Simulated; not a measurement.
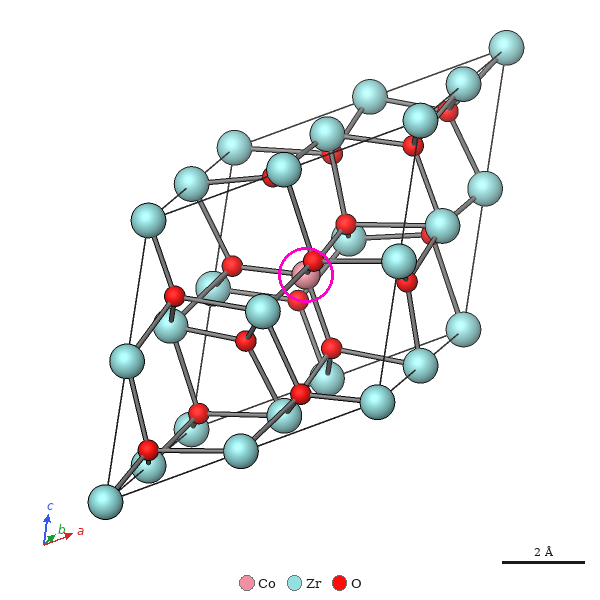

The image is a ball-and-stick drawing of a crystal, viewed slightly off an axis. The lines enclose the supercell; boundary atoms appear with their images. The host is ZrO$_{2}$, in a cell of 24 sites, and the cell carries a charge of -1. A ring marks the defect's site.

> How does this supercell depart from the perfect host?

Cobalt on a zirconium site (a substitutional impurity). It is bonded to four O in a distorted tetrahedral arrangement at about 1.9 Å. Some metal-metal contacts may not be counted.

Electronic-structure method: DFT PBE, scalar-relativistic, plane waves, PAW. Parameters: plane-wave cutoff 420 eV, the zone sampled with 2×2×2 points, Gaussian smearing of 0.01 eV, collinear spins.

> Is there a net moment in the defective cell?

Yes, a net moment of 4.0 μB per cell in this solution.

The atoms were relaxed in the host's cell with DFT PBE, scalar-relativistic, plane waves, PAW.

A run of the PBE relaxation behind this (24 atoms in its input) took 34 s of wall time on 4 threads of Arm Neoverse V1, with a peak memory of 1.3 GiB. The machine was shared with other jobs. The program was a development build.
